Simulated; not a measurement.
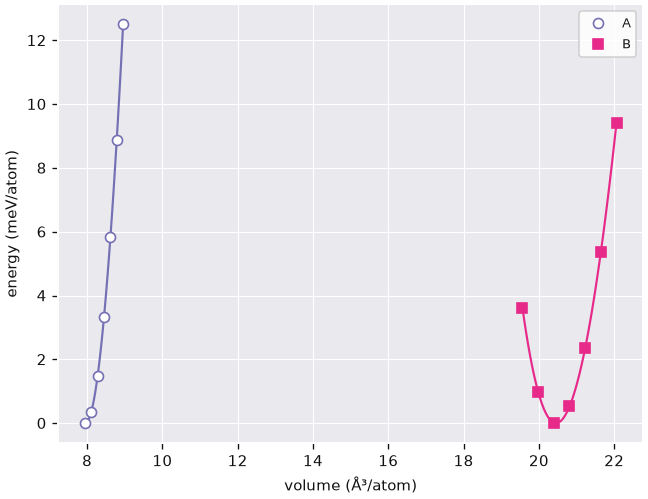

The figure compares two calculations of the energy against volume, each curve from its own zero. The first is for LiBr, space group Fm-3m (No. 225).

The cell holds 2 atoms.

How it was computed, with an electronic-structure code: plane-wave DFT, no spin polarisation; energies at scaled volumes of the given cell, shape and fractions fixed, counted from the fit's minimum, third-order Birch-Murnaghan fit. Level: PBE0.

- k mesh: 6×6×6
- occupations: Fermi–Dirac
- smearing width: 0.05 eV
- potentials: built-in PAW
- wave cutoff: 420 eV
- density cutoff: 1680 eV

In the second, Br is replaced by H on all its sites, which gives LiH in the same structure.

**Which of A and B is the second calculation, and what did the change do?**

A. The equilibrium volume falls from 20.45 to 7.96 Å³/atom (−61 %) and the bulk modulus rises from 27.5 to 38.3 GPa (+39 %).

For LiH, limits of the calculation: coarse k mesh; the fit and the printed pressures may not fully agree, or the minimum may lie near the end of the range.

V0 and the bulk modulus come from third-order Birch–Murnaghan fits.

Run times: of two timed runs behind this (PBE0 equation of state; inputs of 2 atoms), the shorter took 37 s of wall time and the longer 99 s, on 2 threads of AMD EPYC 7R13 (Zen 3). The hosts were shared, and the program was a development build.
